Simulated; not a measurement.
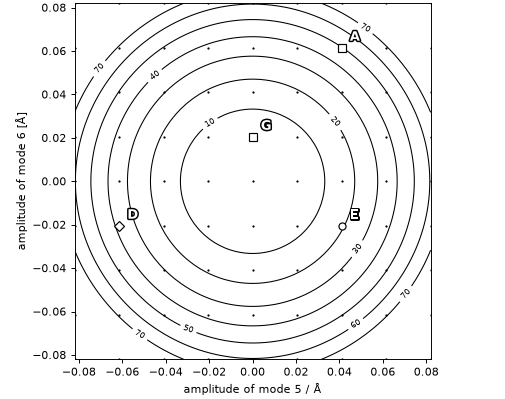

InAs (F-43m, No. 216; 2 atoms in the cell). 
- The energy is mapped over two normal modes frozen in (zone-centre modes of the 2-atom cell of this scan).
- First axis: amplitude of mode 5 (199 cm⁻¹), largest displacement. Second axis: amplitude of mode 6 (199 cm⁻¹), largest displacement.
- Nothing is relaxed (the cell and all other modes fixed).
- The grid has 9 × 9 points; 15 points were computed and 66 follow by symmetry.
- Points are written as (first, second).
- Energies: meV per cell, counted from the lowest grid point.
- These are results of an electronic-structure code, DFT PBE, scalar-relativistic, plane waves, PAW, not measurements. Settings: cutoff 420 eV, k-mesh 12×12×12, gaussian smearing 0.15 eV, no spin polarisation.

The picture shows contour lines labelled in meV (none above 70), dots at the grid points, lettered points. Between grid points the surface is interpolated.

What kind of point is each of A, D, E: minimum, saddle, maximum or slope?

A: on a slope; D: on a slope; E: on a slope. (In these two coordinates alone; a stationary point may lie a little off the grid point.)

Rank the lettered points by energy, lowest first.

G (3.8 meV), E (19 meV), D (38 meV), A (50 meV).

The run behind this (2 atoms in its input) took 7.4 min of wall time on one thread of Intel Xeon Platinum 8488C (Sapphire Rapids). Launch command: `dft run input.yaml --threads 1 --pin off --max-ram 2048MiB --backend cpu --events-out ev --progress --plain --runs-dir out`. The host was shared with other jobs. The program was a development build.
